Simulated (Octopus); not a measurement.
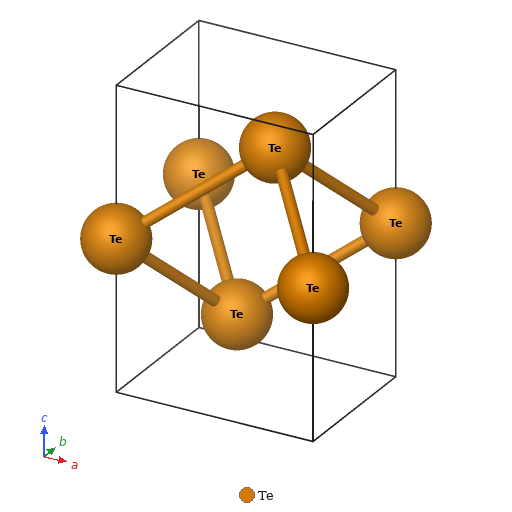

System: Te, space group R-3m (No. 166). The picture shows the conventional cell.

Structure:
```yaml
crystal:
  lattice:
    - [2.30590, 1.33131, 1.69095]
    - [-2.30590, 1.33131, 1.69095]
    - [0.00000, -2.66263, 1.69095]
  atoms:
    - { symbol: Te, position: [0.50000, 0.50000, 0.50000] }
```

Computed with Octopus 16.4: DFT on a real-space grid with pseudopotentials, no spin polarisation; energies at scaled volumes of the given cell, shape and fractions fixed, counted from the fit's minimum, third-order Birch-Murnaghan fit. Level: PBEsol.

| setting | value |
| --- | --- |
| k mesh | 9×9×9 |
| occupations | Fermi–Dirac |
| smearing width | 0.05 eV |
| potentials | pseudodojo_pbesol |
| program settings | grid points 27,27,27 |

Predict the energy against volume. The volume takes the values 29.28, 29.90, 30.52, 31.15, 31.77, 32.39 Å³/atom.

A third-order Birch–Murnaghan fit gives V0 = 31.36 Å³/atom, B0 = 53.7 GPa and B′ = 3.5. The energy is 25.81 meV/atom at volume 29.28 Å³/atom and 5.33 meV/atom at 32.39 Å³/atom; the lowest computed point is at volume 31.15 Å³/atom (0.06 meV/atom).

```csv
volume (Å³/atom),energy (meV/atom)
29.28,25.81
29.90,12.30
30.52,4.06
31.15,0.06
31.77,1.00
32.39,5.33
```

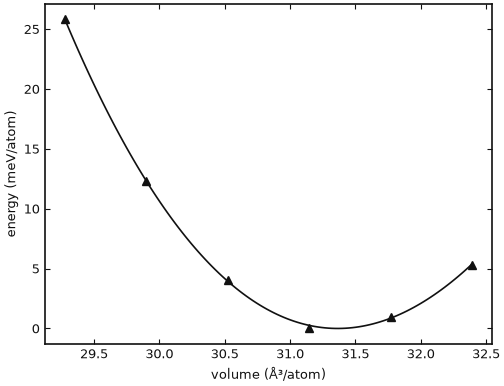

Limits of the calculation: the atomic fractions, and in a volume scan the shape, are frozen while scaling, which makes layered, chain and framework solids too stiff.

Timing: 7 timed runs behind this (PBEsol equation of state) needed 7.5 to 49 min of wall time each (median 8.2 min), on one thread of Arm Neoverse V2. The hosts were shared, so the times are rough.
